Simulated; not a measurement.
Read the following structure.

```cif
data_structure
_symmetry_space_group_name_H-M 'P 1'
_symmetry_Int_Tables_number 1
_cell_length_a 5.0129
_cell_length_b 5.0129
_cell_length_c 26.2768
_cell_angle_alpha 90.000
_cell_angle_beta 90.000
_cell_angle_gamma 120.000
_cell_volume 571.84
loop_
_atom_site_label
_atom_site_type_symbol
_atom_site_symmetry_multiplicity
_atom_site_Wyckoff_symbol
_atom_site_fract_x
_atom_site_fract_y
_atom_site_fract_z
_atom_site_occupancy
B1 B 1 a 0.83333 0.16667 0.30675 1
B2 B 1 a 0.33333 0.16667 0.30675 1
B3 B 1 a 0.33333 0.66667 0.30675 1
B4 B 1 a 0.83333 0.66667 0.30675 1
N1 N 1 a 0.16667 0.33333 0.30675 1
N2 N 1 a 0.66667 0.33333 0.30675 1
N3 N 1 a 0.66667 0.83333 0.30675 1
N4 N 1 a 0.16667 0.83333 0.30675 1
B5 B 1 a 0.16576 0.33294 0.43351 1
B6 B 1 a 0.66577 0.33294 0.43350 1
B7 B 1 a 0.66577 0.83294 0.43351 1
B8 B 1 a 0.16576 0.83293 0.43351 1
N5 N 1 a 0.83243 0.16628 0.43351 1
N6 N 1 a 0.33244 0.16627 0.43352 1
N7 N 1 a 0.33243 0.66627 0.43350 1
N8 N 1 a 0.83243 0.66627 0.43351 1
B9 B 1 a 0.83173 0.16574 0.56031 1
B10 B 1 a 0.33161 0.16586 0.55998 1
B11 B 1 a 0.33180 0.66594 0.56006 1
B12 B 1 a 0.83173 0.66608 0.56032 1
N9 N 1 a 0.16509 0.33259 0.56011 1
N10 N 1 a 0.66499 0.33254 0.56060 1
N11 N 1 a 0.66500 0.83254 0.56007 1
N12 N 1 a 0.16510 0.83260 0.56011 1
Cl1 Cl 1 a 0.00300 0.99750 0.69325 1
H1 H 1 a 0.27530 0.13260 0.67353 1
```

Question: Summarise the structure in words.

Answer: The stoichiometry is B$_{12}$HN$_{12}$Cl. It has 26 atoms to the cell (12 B, 1 H, 12 N, 1 Cl). The polyhedra are BN3 triangles; they share corners. The neighbours of B are three N in a trigonal planar arrangement at 1.45 Å. About every N there are three B in a trigonal planar arrangement at 1.45 Å. Each Cl atom is coordinated by one H at 1.29 Å. About every H there is one Cl at 1.29 Å.

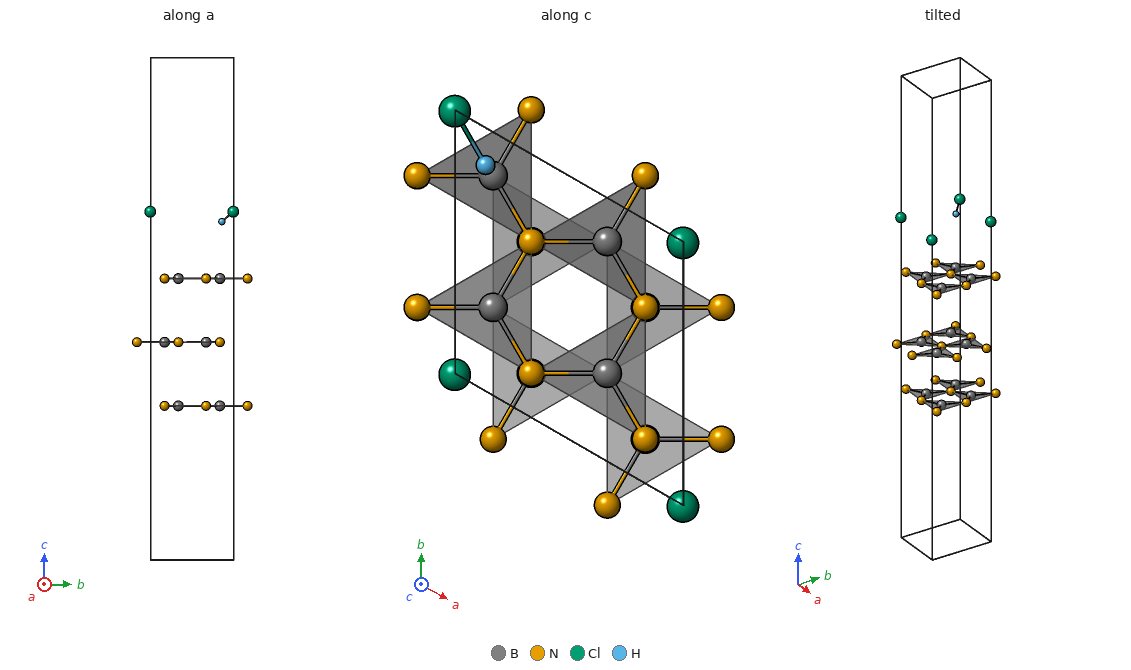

Figure: polyhedral view along the a axis, along the c axis and slightly off an axis. The simulation cell is outlined; an atom on or near a face, edge or corner is repeated at each equivalent position. Some neighbours outside the box are added. Colours: boron grey, hydrogen blue, nitrogen orange, chlorine teal.

The cell started as a structure as deposited in the Crystallography Open Database, from which, or from its relaxed cell, a slab was cut and an adsorbate added. The atoms were relaxed in a fixed cell with the program, DFT PBE+D3(BJ), scalar-relativistic, plane waves, PAW, but for eight held in place.

Time and hardware: the PBE+D3(BJ) relaxation behind this (26 atoms in its input) took 5.8 min on 4 threads of Intel Xeon Platinum 8259CL (Skylake/Cascade Lake), with a peak memory of 1.7 GiB. Command: `dft run input.yaml --threads 4 --pin off --max-ram 10240MiB --backend cpu --events-out ev --progress --plain --runs-dir out`. The host was shared with other jobs. The program was a development build.
